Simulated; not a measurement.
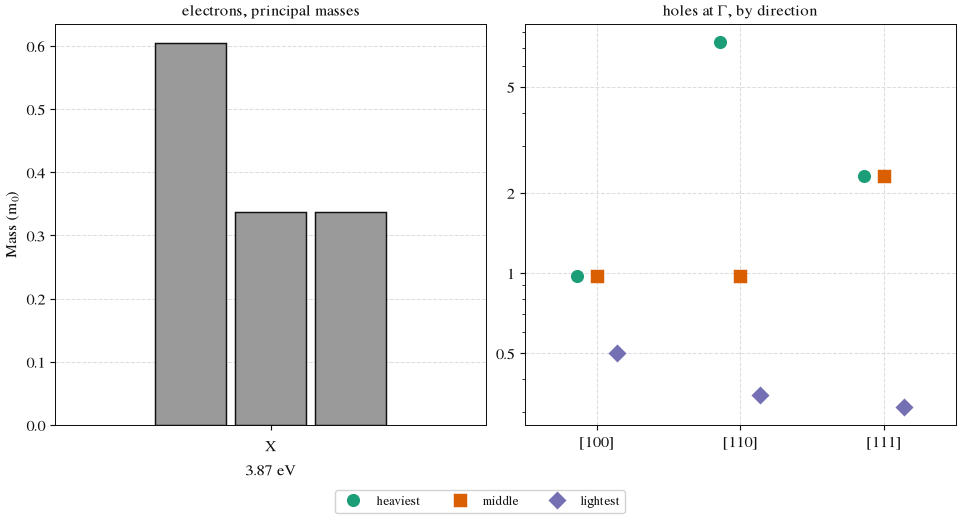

Effective masses at the band extrema of antifluorite-type Li₂S, space group Fm-3m (No. 225), 3 atoms in the primitive cell, in a cell relaxed beforehand (cubic a = 5.689 Å), in units of the free-electron mass, from finite differences of the levels. Left, the three principal masses of each conduction valley, with its energy above the valence top; right, the masses of the bands that meet at the valence top.

Level of theory: r2SCAN, built-in PAW set, no spin polarisation, no spin-orbit coupling, 8×8×8 k mesh, 500 eV cutoff, fixed occupations.

> What are the masses of the lowest valley?

It lies at X, 3.87 eV above the valence top, with one mass of 0.604 and two of 0.338. Its 3 equivalent valleys give a density-of-states mass N^(2/3) (m1 m2 m3)^(1/3) = 0.853, and averaged over them a conductivity mass 3/(1/m1 + 1/m2 + 1/m3) = 0.396.

> How do the hole masses depend on direction?

Along [100] 0.975, 0.975 and 0.503; along [110] 7.33, 0.975 and 0.347; along [111] 2.31, 2.31 and 0.315.

The PAW data sets were made with another functional. LDA, GGA and most meta-GGA functionals understate gaps. Without spin-orbit coupling the bands that meet at the top aren't the heavy and light holes of experiment. An understated gap makes light masses too light.

The run behind this (3 atoms in its input) took 1.7 s (wall time) on one thread of Intel Xeon 6975P-C (Granite Rapids), with a peak memory of 0.41 GiB. The command was `dft run input.yaml --threads 1 --pin off --max-ram 3072MiB --backend cpu --events-out ev --progress --plain --runs-dir out`. The host was shared, and the program was a development build.
